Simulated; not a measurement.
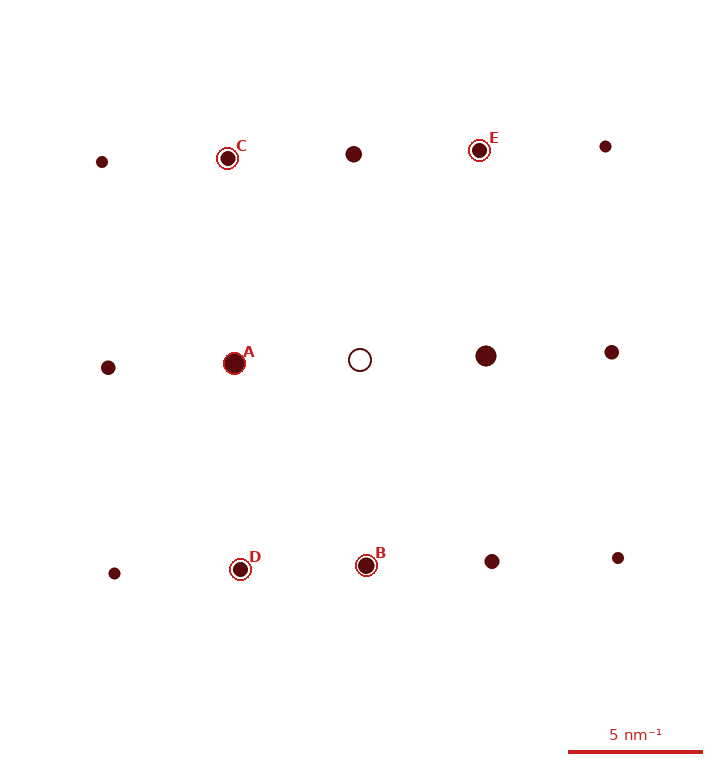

Simulated selected-area electron diffraction pattern (120 kV, kinematic approximation, thin crystal, B = 0.5 Å² for all atoms). The zone axis points towards the electron source and the pattern is seen from the source side.

The sample is Cu, space group Fm-3m (No. 225), a = 3.67 Å. Structure: the input geometry of an electronic-structure calculation (not necessarily at equilibrium).

| atom | site | symmetry | x | y | z |
| --- | --- | --- | --- | --- | --- |
| Cu | 4a | m-3m | 0.0000 | 0.0000 | 0.0000 |

Spot A is indexed -1 1 1 and spot B 0 -2 2.

> Give hkl for C, D, E.

C = A − B = -1 3 -1 (d = 1.106 Å). D = A + B = -1 -1 3 (d = 1.106 Å). E = −A − B = 1 1 -3 (d = 1.106 Å).

> Give [uvw].

The cross product of A and B is parallel to [211]; every spot obeys hu + kv + lw = 0.

> What are the spacings of A and B and the angle between them?

d(A) = 2.117 Å, d(B) = 1.296 Å, and the angle is 90.0°.

Timing: the calculation behind this took 1.2 s on 2 threads of Arm Neoverse V2, with a peak memory of 0.27 GiB. The host was shared with other jobs. The program was a development build.
